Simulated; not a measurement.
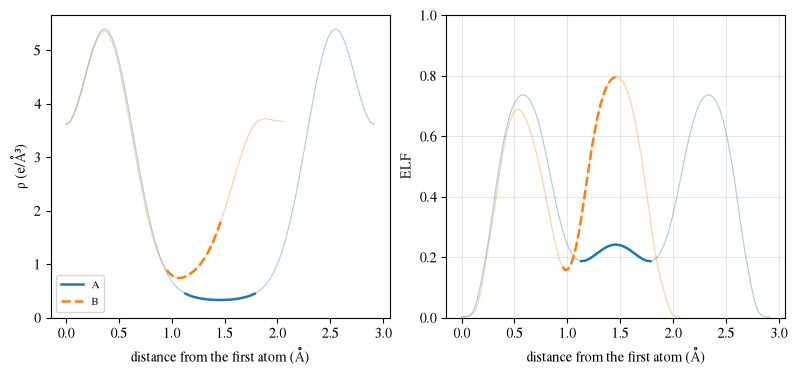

W₃N₄. Valence pseudo-density and ELF along straight lines between neighbouring atoms. Thin, pale parts lie inside the atomic spheres.

Space group Pm-3m; computed pressure about 27 GPa in this cell; the program warned that a starting moment wasn't kept; spin-polarised, but the moments vanished.

Level of theory: DFT, PBE, plane-wave PAW, default files, scalar-relativistic.

In a PAW calculation such maps are meaningful between the atoms, not at the nuclei.

> Which curve belongs to which contact (W–N and W–W)? The first atom named is at distance zero.

Curve A: W–W (2.91 Å): ρ is about 0.33 e/Å³ halfway; the ELF is about 0.25 at the midpoint (no localised pair shows between them). Curve B: W–N (2.06 Å): the density is about 0.76 e/Å³ at the midpoint; the ELF peaks at about 0.80 in the valence shell of N, 0.6 Å from its nucleus, and is about 0.15 at the midpoint.

Cost: the run behind this (7 atoms in its input) needed 11 s on one thread of Intel Xeon Platinum 8488C (Sapphire Rapids), with a peak memory of 0.54 GiB. The host was shared, and the program was a development build.
